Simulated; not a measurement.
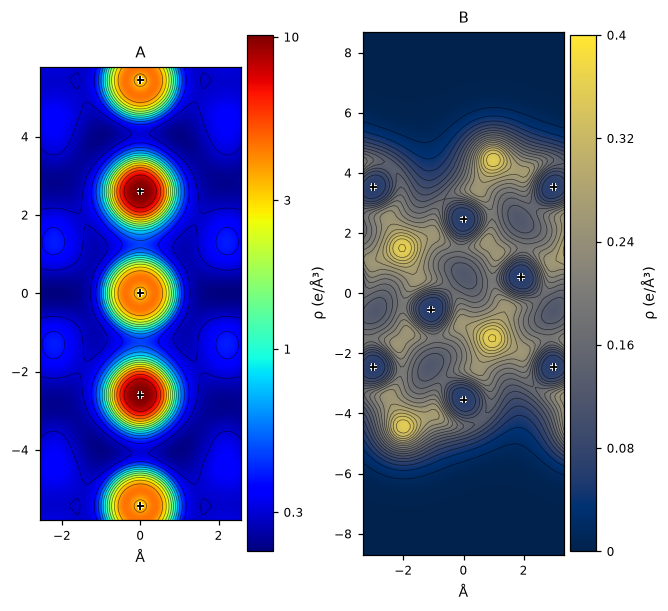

The valence electron density of 2 systems, each on a plane through atoms (crosses mark nuclei in the plane).

Theory: DFT PBEsol, scalar-relativistic, plane waves, PAW.

System 1: Al₃Cu₂ (slab), the (100) plane of the calculation cell, a cut from vacuum to vacuum. Not relaxed (largest force component 0.6 eV/Å); computed without spin polarisation.

```cif
data_structure
_symmetry_space_group_name_H-M 'P 1'
_symmetry_Int_Tables_number 1
_cell_length_a 4.8278
_cell_length_b 5.9931
_cell_length_c 23.9897
_cell_angle_alpha 90.000
_cell_angle_beta 90.000
_cell_angle_gamma 90.000
_cell_volume 694.11
loop_
_atom_site_label
_atom_site_type_symbol
_atom_site_fract_x
_atom_site_fract_y
_atom_site_fract_z
_atom_site_occupancy
Cu1 Cu 0.75000 0.50000 0.31263 1
Cu2 Cu 0.25000 0.50000 0.31263 1
Al1 Al 0.00000 0.15932 0.35244 1
Al2 Al 0.50000 0.84068 0.35244 1
Al3 Al 0.00000 0.65932 0.39774 1
Al4 Al 0.50000 0.34068 0.39774 1
Cu3 Cu 0.25000 0.00000 0.43754 1
Cu4 Cu 0.75000 0.00000 0.43754 1
Al5 Al 0.50000 0.65932 0.47735 1
Al6 Al 0.00000 0.34068 0.47735 1
Al7 Al 0.50000 0.15932 0.52265 1
Al8 Al 0.00000 0.84068 0.52265 1
Cu5 Cu 0.75000 0.50000 0.56246 1
Cu6 Cu 0.25000 0.50000 0.56246 1
Al9 Al 0.00000 0.15932 0.60226 1
Al10 Al 0.50000 0.84068 0.60226 1
Al11 Al 0.00000 0.65932 0.64756 1
Al12 Al 0.50000 0.34068 0.64756 1
Cu7 Cu 0.25000 0.00000 0.68737 1
Cu8 Cu 0.75000 0.00000 0.68737 1
```

System 2: TaRu, the (010) plane of the conventional cell. Space group R-3m; not relaxed (largest force 0.9 eV/Å); computed without spin polarisation.

```yaml
crystal:
  lattice:
    - [3.13981, 0.00000, -3.13981]
    - [-3.13981, 3.13981, 0.00000]
    - [6.27961, 6.27961, 6.27961]
  atoms:
    - { symbol: Ta, position: [0.66667, 0.33333, 0.83333] }
    - { symbol: Ta, position: [0.00000, 0.00000, 0.50000] }
    - { symbol: Ta, position: [0.33333, 0.66667, 0.16667] }
    - { symbol: Ta, position: [0.33333, 0.66667, 0.66667] }
    - { symbol: Ta, position: [0.66667, 0.33333, 0.33333] }
    - { symbol: Ta, position: [0.00000, 0.00000, 0.00000] }
    - { symbol: Ru, position: [0.00000, 0.00000, 0.73897] }
    - { symbol: Ru, position: [0.33333, 0.66667, 0.40563] }
    - { symbol: Ru, position: [0.66667, 0.33333, 0.07230] }
    - { symbol: Ru, position: [0.33333, 0.66667, 0.92770] }
    - { symbol: Ru, position: [0.66667, 0.33333, 0.59437] }
    - { symbol: Ru, position: [0.00000, 0.00000, 0.26103] }
```

Which map belongs to which system?

Answer. Panel A is system 2, TaRu: the plane holds Ta and Ru. Ta–Ru (2.60 Å): ρ at the midpoint is about 0.47 e/Å³. Panel B is system 1, Al₃Cu₂: the plane holds Al. Al–Al (2.70 Å): the density is about 0.25 e/Å³ at the midpoint.

Run times: of two timed runs behind this (PBEsol single point; inputs of 4 to 20 atoms), the shorter took 21 s of wall time and the longer 1.7 min, on 2 threads of AMD EPYC 7R43 (Zen 3). Launch command: `dft run input.yaml --threads 2 --pin off --max-ram 5120MiB --backend cpu --events-out ev --progress --plain --runs-dir out`. The hosts were shared with other jobs. The program was a development build.
